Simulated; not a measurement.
System: SiO₂, space group I-42d (No. 122).

Starting cell:
```yaml
crystal:
  lattice:
    - [-2.51337, 2.51337, 3.68939]
    - [2.51337, -2.51337, 3.68939]
    - [2.51337, 2.51337, -3.68939]
  atoms:
    - { symbol: Si, position: [0.00000, 0.00000, 0.00000] }
    - { symbol: Si, position: [0.75000, 0.25000, 0.50000] }
    - { symbol: O, position: [0.96701, 0.62500, 0.84201] }
    - { symbol: O, position: [0.37500, 0.21701, 0.34201] }
    - { symbol: O, position: [0.78299, 0.12500, 0.15799] }
    - { symbol: O, position: [0.87500, 0.03299, 0.65799] }
```

Calculation: biaxial strain in the xy plane and strain along z of a crystal, fractional coordinates fixed, by plane-wave density functional theory with PAW datasets, free energies less that of the undisturbed cell, pressure positive in compression. Level: PBE, no spin polarisation.

wave cutoff 420 eV; k mesh 6×6×6; occupations Gaussian; smearing width 0.05 eV; k shift (0, 0, 0) (mesh steps); start relaxed.

What does the calculation give for the map of the energy change and pressure over strain zz and strain xx = yy? The grid: strain zz −0.05, −0.025, 0, 0.025, 0.05 ; strain xx = yy −0.05, −0.025, 0, 0.025, 0.05.

At the origin the energy is lower than all eight neighbouring grid points, so a minimum lies at or close to the given structure. The energy change is least, 0 meV/atom, at strain zz of 0 and strain xx = yy of 0, and largest, 195 meV/atom, at strain zz of −0.05 and strain xx = yy of −0.05. Near the origin the softest direction lies along strain zz, turned by about 25° so that strain xx = yy takes the opposite sign; the curvature across the valley is 12.1 times that along it. The pressure is least, −16.42 GPa, at strain zz of 0.05 and strain xx = yy of 0.05, and largest, 32.02 GPa, at strain zz of −0.05 and strain xx = yy of −0.05.

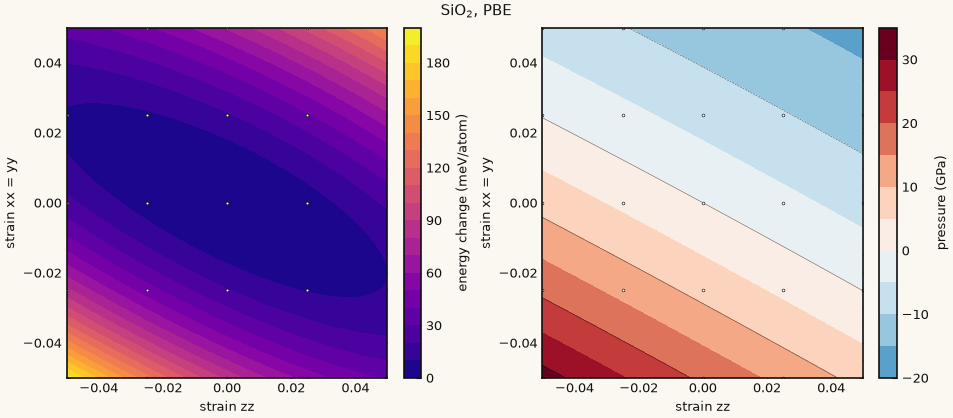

Run times: 25 of the runs behind this (PBE single point; inputs of 6 atoms) took 2.4 to 4.7 s of wall time each (median 2.6 s), on 1 to 2 threads of Arm Neoverse V2. Launch command of the longest: `dft run input.yaml --threads 1 --pin off --max-ram 2560MiB --backend cpu --events-out ev --progress --plain --runs-dir out`. The hosts were shared, so the times are rough. The program was a development build.
